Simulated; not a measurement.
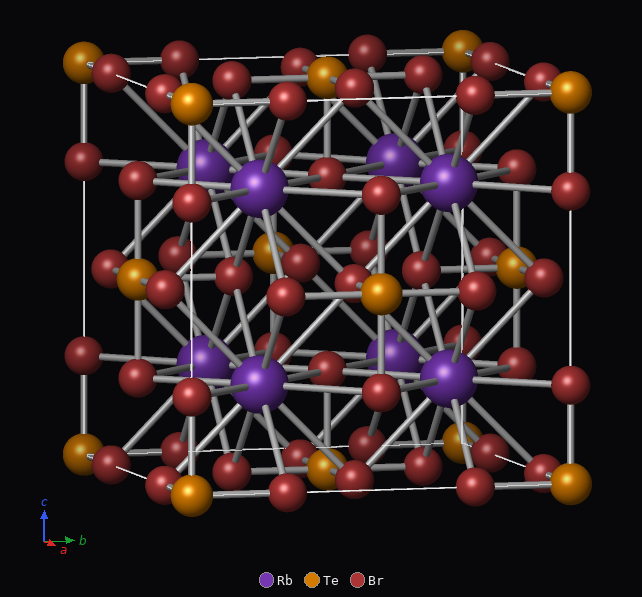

The crystal in a ball-and-stick representation, seen slightly off an axis. Atoms at the boundary of the conventional unit cell (the box) are drawn once for each face, edge or corner they touch.

Cell: a = 10.72 Å, b = 10.72 Å, c = 10.72 Å, α = 90.00°, β = 90.00°, γ = 90.00°.

The composition is Rb$_{2}$TeBr$_{6}$.

Q: To which lattice type does it belong?

A: Face-centred cubic.

Q: How many neighbours does Rb have, and of what kind?

A: Twelve Br in a cuboctahedral arrangement at about 3.8 Å.

Q: Is the bonded network molecular, chain-like, layered or three-dimensional?

A: With all bonds counted the structure is a three-dimensional framework. Leaving out the bonds to Rb, what remains is separate TeBr6 groups.

The structure was taken from a structure listed in the Materials Project. Earlier steps of the study may have refined or changed the cell and positions. It went into a calculation with the program.

A run of the PBEsol phonon calculation behind this needed 43 s of wall time on 2 threads of AMD EPYC 9R45 (Zen 5), with a peak memory of 1.1 GiB. The host was shared, and the program was a development build.
